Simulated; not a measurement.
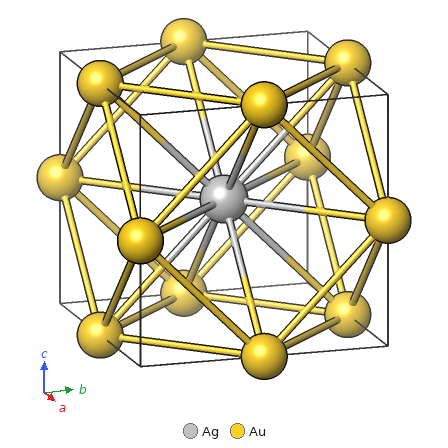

System: AgAu₃, space group Pm-3m (No. 221). The picture shows the cell.

Structure:
```xyz
4
Lattice="4.1519 0.0000 0.0000 0.0000 4.1519 0.0000 0.0000 0.0000 4.1519" Properties=species:S:1:pos:R:3 pbc="T T T"
Ag    2.0760    2.0760    2.0760
Au    2.0760    0.0000    0.0000
Au    0.0000    2.0760    0.0000
Au    0.0000    0.0000    2.0760
```

Computed with an electronic-structure code: mode Grüneisen parameters, minus d ln(frequency) over d ln(volume), from cells at 0.98 and 1.02 times the rest volume with shape and atoms relaxed, modes matched by rank; plane waves with PAW datasets, Γ-centred k mesh. Level: PBE, no spin polarisation.

```
       setting            value
   wave cutoff           420 eV
        k mesh         10×10×10
   occupations      Fermi–Dirac
smearing width          0.15 eV
 phonon method  linear response
        q mesh            2×2×2
```

Describe the result: the mode Grüneisen parameters against frequency.

They run from 1.90 to 3.90; none is negative, so every mode shown stiffens under compression.

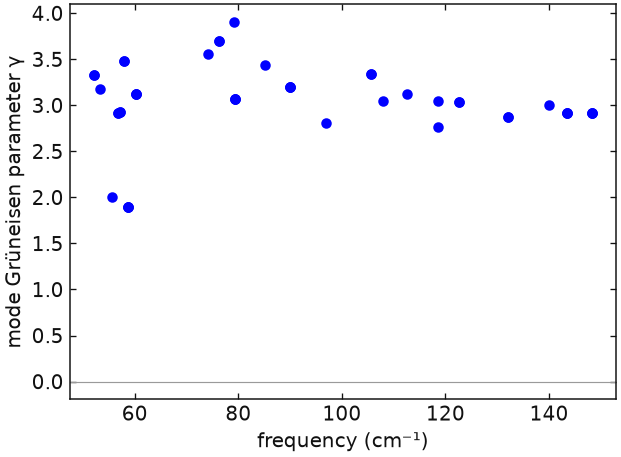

Caveats: metal sensitive to the k mesh.

Wall times: PBE single point (2 runs, 4 atoms), 6 to 6.2 s each; PBE cell relaxation (4 atoms), 11 s; PBE phonon run (3 runs), 11 to 12 min each. They ran on 2 threads of Arm Neoverse V1. Each time covers all that its run computed. The hosts were shared, and the program was a development build.
